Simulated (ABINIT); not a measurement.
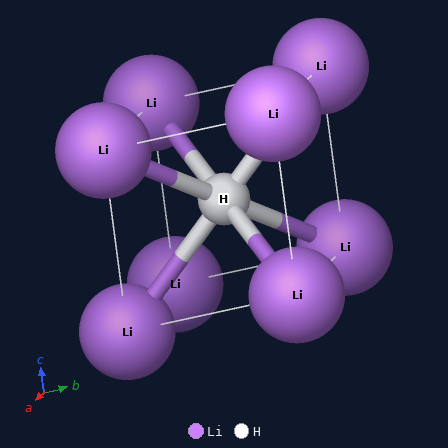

System: LiH, space group Fm-3m (No. 225). The picture shows the cell.

Structure:
```
CELL_PARAMETERS angstrom
0.00000 1.95490 1.95490
1.95490 0.00000 1.95490
1.95490 1.95490 0.00000
ATOMIC_POSITIONS crystal
Li 0.00000 0.00000 0.00000
H 0.50000 0.50000 0.50000
```

Method: plane-wave DFT, no spin polarisation; elastic constants in Voigt order on the axes of the given cell (ABINIT 10.8.3). Level: LDA.

- k mesh: 6×6×6
- occupations: fixed
- potentials: PseudoDojo NC SR LDA v0.4.1 standard
- wave cutoff: 1007 eV
- program settings: cutoff over hint 1

What does the calculation give for the Young's modulus as a function of direction in the xy, xz and yz planes?

Over all directions E runs from 99 to 109 GPa, a ratio of 1.10, so the solid is nearly isotropic. E is 99 GPa along x, y and z alike, and 109 GPa along the body diagonal x + y + z. The Hill averages are K = 40 GPa and G = 49 GPa; K/G = 0.82.

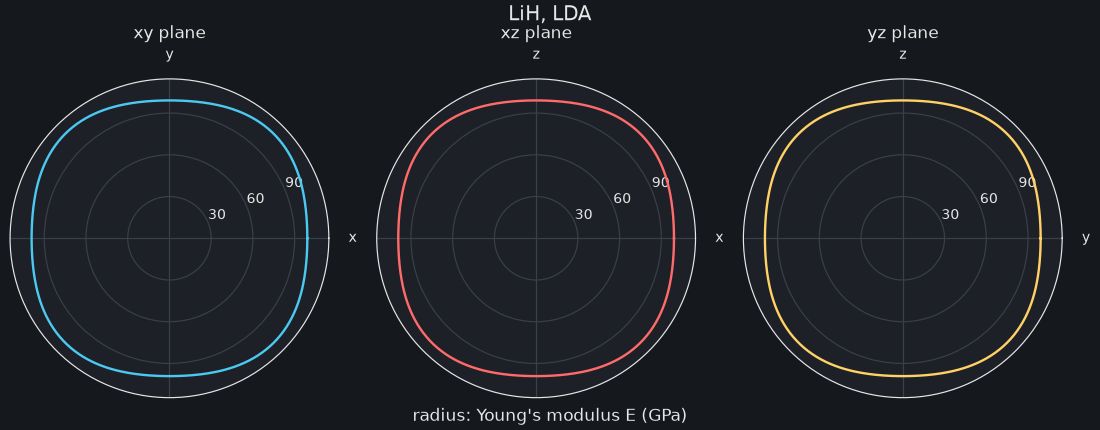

Timing: the LDA elastic-constant run behind this (2 atoms in its input) needed 91 s (wall time) on one thread of Arm Neoverse V1. The host was shared, so the time is rough.
